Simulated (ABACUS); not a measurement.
# Ag2S: band-structure run (part 1 of 2)

- system: Ag2S (3 atoms in the cell)
- method: Kohn-Sham DFT of a periodic cell, LDA, GBRV ultrasoft 1.5 LDA, no spin polarisation (ABACUS 3.10.1)

The structure derives from a Materials Project entry. It belongs to a series of runs on one base structure; here: bands on the converged density.

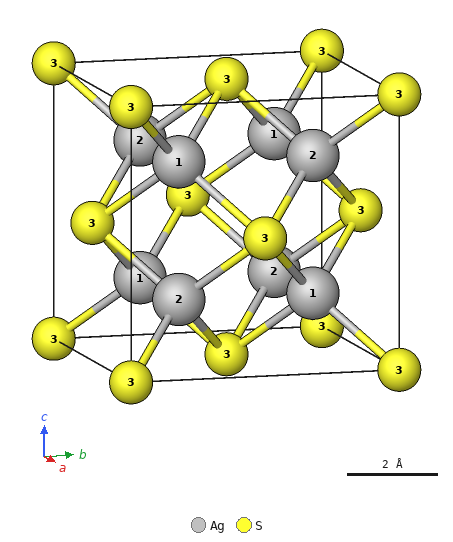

*The structure as given in the input (ball-and-stick view of the cell 4 times as large as that of the calculation, set on its symmetry axes, seen slightly off an axis; atoms are numbered from 1 in the order of the input).*

## Input
```
INPUT_PARAMETERS
suffix              Ag2S
calculation         nscf
basis_type          pw
pseudo_dir          ./
symmetry            -1
dft_functional      pz
ecutwfc             40.0
pseudo_rcut         10
nspin               1
nbands              33
ks_solver           dav
smearing_method     fd
smearing_sigma      0.00367493
scf_thr             1e-08
scf_nmax            100
mixing_type         broyden
mixing_beta         0.7
ecutrho             320.0
init_chg            file
pw_diag_thr         1e-07
out_band            1
kpar                4
```

## File STRU
```
ATOMIC_SPECIES
Ag 107.8682 ag_lda_v1.4.uspp.F.UPF
S 32.0600 s_lda_v1.4.uspp.F.UPF

LATTICE_CONSTANT
1.8897261246

LATTICE_VECTORS
0.0000000000 3.1239880000 3.1239880000
3.1239880000 0.0000000000 3.1239880000
3.1239880000 3.1239880000 0.0000000000

ATOMIC_POSITIONS
Direct

Ag
0.0
2
0.2500000000 0.2500000000 0.2500000000 1 1 1
0.7500000000 0.7500000000 0.7500000000 1 1 1

S
0.0
1
0.0000000000 0.0000000000 0.0000000000 1 1 1
```

## File KPT
```
K_POINTS
12
Line
0.00000000 0.00000000 0.00000000 10 // G
0.50000000 0.00000000 0.50000000 10 // X
0.50000000 0.25000000 0.75000000 10 // W
0.37500000 0.37500000 0.75000000 10 // K
0.00000000 0.00000000 0.00000000 10 // G
0.50000000 0.50000000 0.50000000 10 // L
0.62500000 0.25000000 0.62500000 10 // U
0.50000000 0.25000000 0.75000000 10 // W
0.50000000 0.50000000 0.50000000 10 // L
0.37500000 0.37500000 0.75000000 1 // K
0.62500000 0.25000000 0.62500000 10 // U
0.50000000 0.00000000 0.50000000 1 // X
```

Run on 4 threads of Intel Xeon (Sapphire Rapids), 16 GiB of memory available, shared host.

Command:
```bash
OMP_NUM_THREADS=1 mpirun -np 4 abacus > log
```

## What the program printed
```
ABACUS v3.10.1

               Atomic-orbital Based Ab-initio Computation at UStc

 ------------------------------------------------------------------------------------

 READING GENERAL INFORMATION
                           global_out_dir = OUT.Ag2S/
                           global_in_card = INPUT
                               pseudo_dir = ./
                              orbital_dir =
                                    DSIZE = 4
                                    GSIZE = 1

 READING UNITCELL INFORMATION
                                    ntype = 2
                  lattice constant (Bohr) = 1.88973
              lattice constant (Angstrom) = 1

 READING ATOM TYPE 1
                               atom label = Ag
                      L=0, number of zeta = 1
                      L=1, number of zeta = 1
                      L=2, number of zeta = 1
             number of atom for this type = 2

 READING ATOM TYPE 2
                               atom label = S
                      L=0, number of zeta = 1
                      L=1, number of zeta = 1
                      L=2, number of zeta = 1
             number of atom for this type = 1

                        TOTAL ATOM NUMBER = 3
DIRECT COORDINATES
    atom                   x                   y                   z     mag                  vx                  vy                  vz
taud_Ag1            0.2500000000        0.2500000000        0.2500000000  0.0000        0.0000000000        0.0000000000        0.0000000000
taud_Ag2            0.7500000000        0.7500000000        0.7500000000  0.0000        0.0000000000        0.0000000000        0.0000000000
taud_S1            0.0000000000        0.0000000000        0.0000000000  0.0000        0.0000000000        0.0000000000        0.0000000000

                          Volume (Bohr^3) = 411.486
                             Volume (A^3) = 60.9758

 Lattice vectors: (Cartesian coordinate: in unit of a_0)
                   +0            +3.12399            +3.12399
             +3.12399                  +0            +3.12399
             +3.12399            +3.12399                  +0
 Reciprocal vectors: (Cartesian coordinate: in unit of 2 pi/a_0)
            -0.160052           +0.160052           +0.160052
            +0.160052           -0.160052           +0.160052
            +0.160052           +0.160052           -0.160052
 The esolver type has been set to : ksdft_pw

                PAO radial cut off (Bohr) = 10

 Read in pseudopotential file is ag_lda_v1.4.uspp.F.UPF
                     pseudopotential type = US
          exchange-correlation functional = PZ
                 nonlocal core correction = 1
                        valence electrons = 19
                                     lmax = 2
                           number of zeta = 5
                     number of projectors = 6
                           L of projector = 0
                           L of projector = 0
                           L of projector = 1
                           L of projector = 1
                           L of projector = 2
                           L of projector = 2
                PAO radial cut off (Bohr) = 10

 Read in pseudopotential file is s_lda_v1.4.uspp.F.UPF
                     pseudopotential type = US
          exchange-correlation functional = PZ
                 nonlocal core correction = 1
                        valence electrons = 6
                                     lmax = 2
                           number of zeta = 2
                     number of projectors = 6
                           L of projector = 0
                           L of projector = 0
                           L of projector = 1
                           L of projector = 1
                           L of projector = 2
                           L of projector = 2
     initial pseudo atomic orbital number = 30

 SETUP THE ELECTRONS NUMBER
            electron number of element Ag = 19
      total electron number of element Ag = 38
             electron number of element S = 6
       total electron number of element S = 6
            AUTOSET number of electrons:  = 44
                           occupied bands = 22
                                   NBANDS = 33
                                   NLOCAL = 27

%%%%%%%%%%%%%%%%%%%%%%%%%%%%%%%%%%%%%%%%%%%%%%%%%%%%%%%%%%%%%%%%%%%%%%%%%%%%%%%%%%%%%%%%%%%%%%%%%%%%%%%%%%
 Warning: the number of valence electrons in pseudopotential > 11 for Ag: [Kr] 4d10 5s1
 Pseudopotentials with additional electrons can yield (more) accurate outcomes, but may be less efficient.
 If you're confident that your chosen pseudopotential is appropriate, you can safely ignore this warning.
%%%%%%%%%%%%%%%%%%%%%%%%%%%%%%%%%%%%%%%%%%%%%%%%%%%%%%%%%%%%%%%%%%%%%%%%%%%%%%%%%%%%%%%%%%%%%%%%%%%%%%%%%%

 SETUP THE PLANE WAVE BASIS
 energy cutoff for charge/potential (unit:Ry) = 160
            fft grid for charge/potential = [ 36, 36, 36 ]
                        fft grid division = [ 1, 1, 1 ]
        big fft grid for charge/potential = [ 48, 48, 48 ]
                                     nbxx = 110592
                                     nrxx = 46656

 SETUP PLANE WAVES FOR CHARGE/POTENTIAL
                    number of plane waves = 14163
                         number of sticks = 769

 PARALLEL PW FOR CHARGE/POTENTIAL
     PROC   COLUMNS(POT)             PW
        1            769          14163
 --------------- sum -------------------
        1            769          14163
                            number of |g| = 191
                                  max |g| = 14.4478
                                  min |g| = 0

 energy cutoff for dense charge/potential (unit:Ry) = 320
      fft grid for dense charge/potential = [ 48, 48, 48 ]
                                     nrxx = 110592

 SETUP PLANE WAVES FOR dense CHARGE/POTENTIAL
                    number of plane waves = 39693
                         number of sticks = 1531

 PARALLEL PW FOR dense CHARGE/POTENTIAL
     PROC   COLUMNS(POT)             PW
        1           1531          39693
 --------------- sum -------------------
        1           1531          39693
                            number of |g| = 379
                                  max |g| = 28.8955
                                  min |g| = 0

----------- Double Check Mixing Parameters Begin ------------
mixing_type: broyden
mixing_beta: 0.7
mixing_gg0: 1
mixing_gg0_min: 0.1
mixing_ndim: 8
----------- Double Check Mixing Parameters End ------------

 SETUP K-POINTS
                                    nspin = 1
                                   nkstot = 102
K-POINTS DIRECT COORDINATES
 KPOINTS    DIRECT_X    DIRECT_Y    DIRECT_Z  WEIGHT
       1  0.00000000  0.00000000  0.00000000  1.0000
       2  0.05000000  0.00000000  0.05000000  1.0000
       3  0.10000000  0.00000000  0.10000000  1.0000
       4  0.15000000  0.00000000  0.15000000  1.0000
       5  0.20000000  0.00000000  0.20000000  1.0000
       6  0.25000000  0.00000000  0.25000000  1.0000
       7  0.30000000  0.00000000  0.30000000  1.0000
       8  0.35000000  0.00000000  0.35000000  1.0000
       9  0.40000000  0.00000000  0.40000000  1.0000
      10  0.45000000  0.00000000  0.45000000  1.0000
      11  0.50000000  0.00000000  0.50000000  1.0000
      12  0.50000000  0.02500000  0.52500000  1.0000
      13  0.50000000  0.05000000  0.55000000  1.0000
      14  0.50000000  0.07500000  0.57500000  1.0000
      15  0.50000000  0.10000000  0.60000000  1.0000
      16  0.50000000  0.12500000  0.62500000  1.0000
      17  0.50000000  0.15000000  0.65000000  1.0000
      18  0.50000000  0.17500000  0.67500000  1.0000
      19  0.50000000  0.20000000  0.70000000  1.0000
      20  0.50000000  0.22500000  0.72500000  1.0000
      21  0.50000000  0.25000000  0.75000000  1.0000
      22  0.48750000  0.26250000  0.75000000  1.0000
      23  0.47500000  0.27500000  0.75000000  1.0000
      24  0.46250000  0.28750000  0.75000000  1.0000
      25  0.45000000  0.30000000  0.75000000  1.0000
      26  0.43750000  0.31250000  0.75000000  1.0000
      27  0.42500000  0.32500000  0.75000000  1.0000
      28  0.41250000  0.33750000  0.75000000  1.0000
      29  0.40000000  0.35000000  0.75000000  1.0000
      30  0.38750000  0.36250000  0.75000000  1.0000
[... 72 further k points ...]

           k-point number in this process = 26
       minimum distributed K point number = 25

[... K-POINTS CARTESIAN COORDINATES: 26 rows ...]

[... K-POINTS DIRECT COORDINATES: 26 rows ...]

 SETUP PLANE WAVES FOR WAVE FUNCTIONS
     energy cutoff for wavefunc (unit:Ry) = 40
              fft grid for wave functions = [ 36, 36, 36 ]
                    number of plane waves = 2277
                         number of sticks = 235

 PARALLEL PW FOR WAVE FUNCTIONS
     PROC   COLUMNS(POT)             PW
        1            235           2277
 --------------- sum -------------------
        1            235           2277

 SETUP NONLOCAL PSEUDOPOTENTIALS IN PLANE WAVE BASIS
 Ag non-local projectors:
 projector 1 L=0
 projector 2 L=0
 projector 3 L=1
 projector 4 L=1
 projector 5 L=2
 projector 6 L=2
 S non-local projectors:
 projector 1 L=0
 projector 2 L=0
 projector 3 L=1
 projector 4 L=1
 projector 5 L=2
 projector 6 L=2
      TOTAL NUMBER OF NONLOCAL PROJECTORS = 54

 Init Non-Local PseudoPotential table :
 Init Non-Local-Pseudopotential done.

                                     npwx = 1807

 Make real space PAO into reciprocal space.
       max mesh points in Pseudopotential = 767
     dq(describe PAO in reciprocal space) = 0.01
                                    max q = 763

 number of pseudo atomic orbitals for Ag is 5
WARNING: norm of atomic wavefunction # 4 of atomic type Ag is 0.999969, renormalized
WARNING: norm of atomic wavefunction # 5 of atomic type Ag is 0.997569, renormalized

 number of pseudo atomic orbitals for S is 2
WARNING: norm of atomic wavefunction # 2 of atomic type S is 0.999996, renormalized

 -------------------------------------------
 NONSELF-CONSISTENT
 -------------------------------------------
                                 init_chg = file
 try to read charge from file
 Read in the charge density: OUT.Ag2S//Ag2S-CHARGE-DENSITY.restart
```

Hardware: the ABACUS run behind this (3 atoms in its input, one SCF iteration) took 4 MPI ranks of Intel Xeon Platinum 8488C (Sapphire Rapids).
